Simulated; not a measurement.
## Run report: NiS, band-structure calculation (part 1 of 3)

The run: band-structure calculation of NiS (R3m, 6 atoms in the cell). Method and program: DFT r2SCAN, scalar-relativistic, plane waves, PAW, spin-polarised.

The structure derives from an entry of the Crystallography Open Database. Figures and captions count atoms from 1; the log counts them from 0 in places.

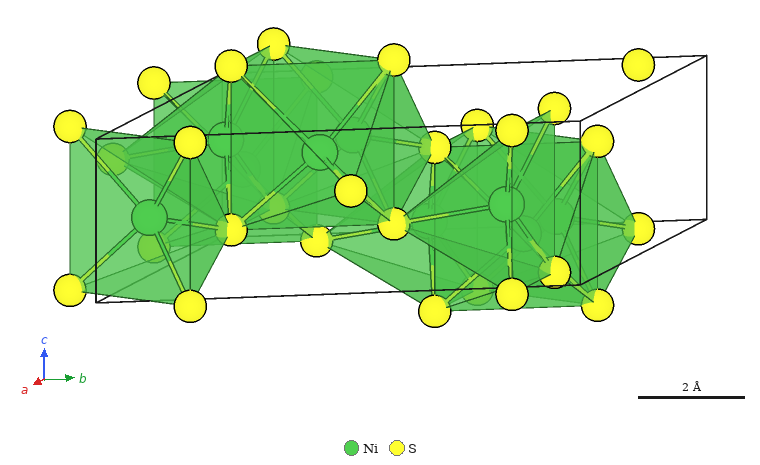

Figure 1. The input geometry (polyhedral view of the cell 3 times as large as that of the calculation, set on its symmetry axes, seen slightly off an axis; polyhedra are completed across the faces of the cell). An atom can appear more than once, as a periodic image.

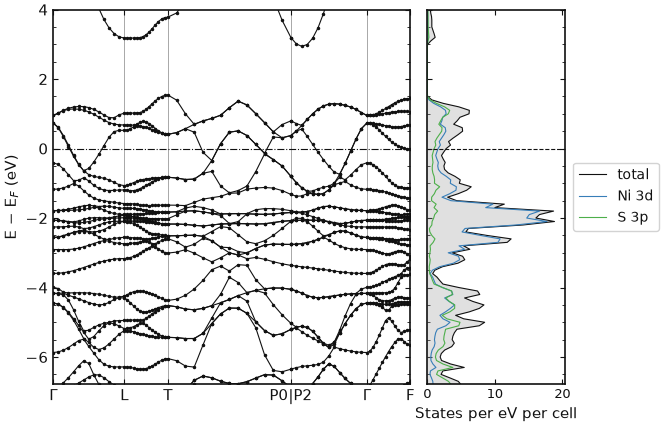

Figure 2. Band structure along Γ–L–T–P0|P2–Γ–F and density of states (projected on Löwdin-orthogonalised atomic shells), with energies from the Fermi level. Bands cross the Fermi level: a metal at this level of theory.

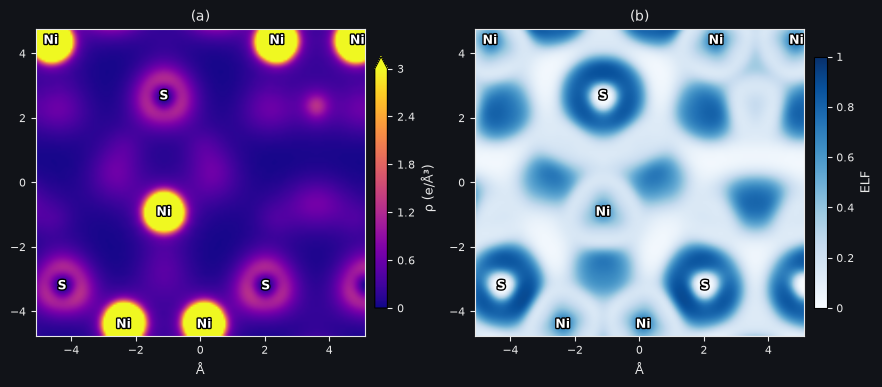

Figure 3. (a) valence electron density; (b) electron localisation function on the (011) plane of the conventional cell. The section cuts through Ni and S sites. Ni–S (2.25 Å): ρ at the midpoint is about 0.61 e/Å³; the ELF is about 0.50 at the midpoint; no shared pair; the contact is polar. Away from the nuclei the density in this plane falls to 0.05 e/Å³ at its lowest. The strong features right at Ni lie inside the PAW spheres (semicore, d or f shells) and say nothing about bonding. The fields are those of the smooth PAW valence density.

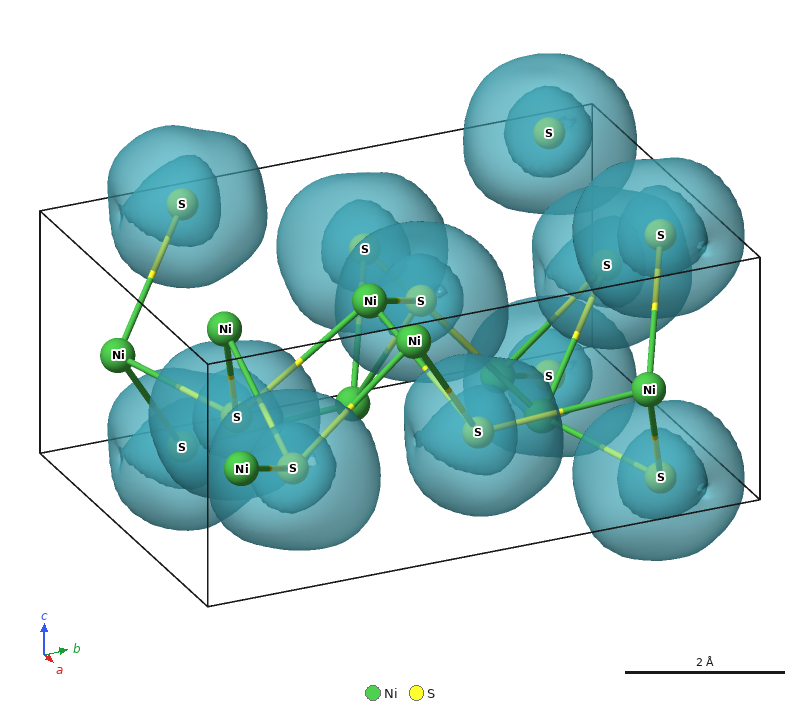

Figure 4. Isosurface of the electron localisation function at 0.7 (cyan), seen slightly off an axis. Only the valence region is drawn (cores and ρ < 0.01 e/Å³ removed). Sticks mark near contacts. The outline is the cell set on symmetry axes. Along the contacts the grid gives the following. Ni–S (2.25 Å): the ELF is about 0.50 at the midpoint (a polar contact without a shared pair, in a metal). Ni–S (2.35 Å): the ELF is about 0.50 at the midpoint; a polar contact without a shared pair, in a metal.

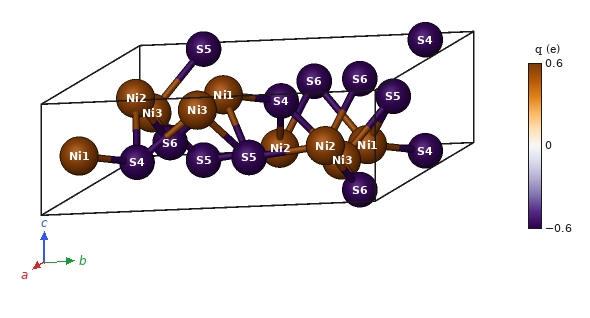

Figure 5. Bader charges, as the colour of each atom (ball-and-stick view of the cell 3 times as large as that of the calculation, set on its symmetry axes, seen slightly off an axis; atoms are numbered from 1 in the order of the input). By element: Ni +0.57 and S −0.57 e.

The input that produced these results follows, with the program's output.

Input:
```yaml
crystal:
  lattice:
    - [4.753846979, 2.744634833, 1.0427581337]
    - [-4.753846979, 2.744634833, 1.0427581337]
    - [0.0, -5.489269666, 1.0427581335]
  atoms:
    - { symbol: Ni, position: [0.3884862727, 0.6511599922, 0.3884862727], spin: 0.05 }
    - { symbol: Ni, position: [0.3884862727, 0.3884862727, 0.6511599922], spin: 0.05 }
    - { symbol: Ni, position: [0.6511599922, 0.3884862727, 0.3884862727], spin: 0.05 }
    - { symbol: S, position: [0.1113536604, 0.7755401417, 0.1113536604] }
    - { symbol: S, position: [0.1113536604, 0.1113536604, 0.7755401417] }
    - { symbol: S, position: [0.7755401417, 0.1113536604, 0.1113536604] }
basis:
  ecutwfc: 500
  ecutrho_ratio: 4
kpoints:
  mp_grid: { grid: [10, 10, 10] }
  band_path:
    path:
      - [[0.0, 0.0, 0.0], [0.5, 0.0, 0.0], [0.5, -0.5, 0.5], [0.19072396, -0.80927604, 0.19072396]]
      - [[0.19072396, 0.19072396, 0.19072396], [0.0, 0.0, 0.0], [0.5, -0.5, 0.0]]
    npoints: 14
hamiltonian:
  xc: r2scan
scf:
  occupations: { method: gaussian, width: 0.05 }
  n_extra_bands: 23
output:
  forces: true
  stress: true
  eigenvalues: true
  populations: true
  dos: { projected: true, de: 0.02, nscf_kmesh: { grid: [15, 15, 15] } }
  bader: true
  write_density: true
  write_potential: true
  elf: true
  volumetric_format: npy
magnetization:
  spin_polarized: true
checkpoint:
  read: start.run
  write: ck
  compress: false
  write_wavefunctions: false
  write_every: 100000
```

Launch command:
```bash
dft run input.yaml --threads 4 --pin off --max-ram 7168MiB --backend cpu --events-out ev --progress --plain --runs-dir out
```

Log:
```
scf.n_extra_bands = 23 over 36 filled bands (N_el = 72.0): the run solves 59 bands
Engine: dft, aarch64-unknown-linux-gnu
Pseudopotentials: kind: paw
Pseudopotential: Ni, paw, valence charge 18, recommended cutoff 500 eV (meta_gga), Ni.paw
Pseudopotential: S, paw, valence charge 6, recommended cutoff 500 eV (meta_gga), S.paw
Functional definition: r2SCAN
  parameter k0 = 0.174
  parameter k1 = 0.065
  parameter a1 = 4.9479
  exchange = r2scan_x(k0 = k0, k1 = k1, a1 = a1)
  correlation = r2scan_c
Crystal: 6 atoms, lattice volume = 81.633 Å³
Basis set: ecut = 500 eV, 2109 PW (Γ), exchange–correlation on 180×180×180 points (64 copies of the dense FFT grid, shifted against one another)
Bands: 59, of which v1, the nominal top of the filled ones, is band 36 counted from 1 (35 counted from 0)
Symmetry: 6 space group operations
Space group: R3m (ITA 160), of the structure as read, at distance tolerance 4.3e-5 Å
Magnetic group: BNS 160.65 (UNI 1295), of the structure as read, at distance tolerance 4.3e-5 Å
k-points: 116 of 1000 (time reversal used)
Non-local potential: Ni, projectors of the file, l = 0: 3, l = 1: 2, l = 2: 3, l = 3: 1
Non-local potential: S, projectors of the file, l = 0: 2, l = 1: 2, l = 2: 2
PAW form: soft (Blöchl's): semilocal exchange-correlation on the pseudo side does not see the compensation charge
PAW frozen core: Ni, regenerated for the run's functional (the file was generated under x = pbe(κ = 0.804, μ = 0.2195149727645171), c = pbe(β = 0.06672455060314922))
PAW frozen core: S, regenerated for the run's functional (the file was generated under x = pbe(κ = 0.804, μ = 0.2195149727645171), c = pbe(β = 0.06672455060314922))
PAW one-centre angular grid: Ni, 590 points (default); XC on 160 Gauss nodes
PAW one-centre angular grid: S, 302 points (default); XC on 160 Gauss nodes
Initial density: read from a saved state, or passed on in memory by an earlier SCF of this step, an earlier step, the calling program or the single point that the run made first
Stability of the state it starts from, as read at its close in the collinear treatment: not read, because the mixer in use, unlike msr1, does not test its closes by its own steps (another_mixer); its run was given moments
Starting moments: Σ|m| = 0.15 μB on 3 of 6 sites; this step starts from the density that it was given
Initial wavefunctions: pseudopotential atomic-orbital guess
Functional: x = r2scan, c = r2scan; τ floored in thin density (d = 2e-4 eV/Å³)
iter 1 solved again at ethr=5.57e-7 eV; its pass at ethr=3.10e-3 eV (dr2=4.01e-4 eV) is discarded
SCF iter   1: F=—  HF=-20256.030023 eV  |F-HF|=—  |Δ(HF+E_count)|=         —  Δρ=3.58e-7 (↑3.56e-7 ↓3.58e-7)  dr2=2.69e-10  dr2_τ=2.37e-12  dr2_m=5.76e-15  M=0.000 μB ∫|m|=0.000 μB  β_m=1.20  ethr=5.57e-7  ⟨swp⟩=4.4  Hψ=101370  notcnv=0  defer=2
eigensolver tolerance schedule: the retry pair's looser diagonalisation over-reported the residual by 1491161.48 of it (diagonalisation noise at an unbounded share of the residual, at the tolerance the schedule requests for it); recorded, not acted on — ethr = c·dr2/N_el stays at c = 1.0e-1
preconditioner: auto → Kerker (q_TF=auto, 2.672 Å⁻¹)  [metal: Δε(μ)=0.010 eV  Ē_g=14.619 eV  σ=0.050 eV  W_gap=0.11  n_scr=30 (ndim 8)  ℏωp=28.5 eV  f_vac=0.000  D(μ)=3.19/eV (n_scr^D=30)]
spin=Collinear: Kerker preconditioning applied to the charge; magnetization (m = ρ↑ − ρ↓) channel mixes plain (no charge-response kernel on spin).
SCF iter   2: F=—  HF=-20256.030074 eV  |F-HF|=—  |Δ(HF+E_count)|=   5.11e-5  Δρ=3.78e-7 (↑3.78e-7 ↓3.76e-7)  dr2=2.91e-10  dr2_τ=2.24e-12  dr2_m=4.23e-15  M=0.000 μB ∫|m|=0.000 μB  β_m=1.20  ethr=1.00e-12  ⟨swp⟩=12.5  Hψ=88782  notcnv=0  κ⁻¹=1.0e0(r=1)
SCF iter   3: F=-20256.030074 eV  HF=-20256.030074 eV  |F-HF|=4.37e-11  |Δ(HF+E_count)|=  3.64e-11  Δρ=1.48e-7 (↑1.48e-7 ↓1.47e-7)  dr2=4.49e-11  dr2_τ=4.94e-13  dr2_m=1.13e-15  M=0.000 μB ∫|m|=0.000 μB  ethr=1.00e-12  ⟨swp⟩=4.3  Hψ=53667  notcnv=0
SCF 1 converged in 3 iterations: F = -20256.030074 eV  dr2 = 4.49e-11
  greatest PAW one-centre occupation: 1.001 electrons in one spin orbital (limit 2), on the Ni atom at site 1 (counted from 0), in its partial waves of l = 1
Initial density: superposition of atomic densities (chi_scale 0.1, normalization cell)
Starting moments: Σ|m| = 6 μB on 3 of 6 sites
```

Time and hardware: the r2SCAN single point behind this (6 atoms in its input) took 5.9 min of wall time on 4 threads of Arm Neoverse V2, with a peak memory of 2.2 GiB. The host was shared, so the time is rough. The program was a development build.
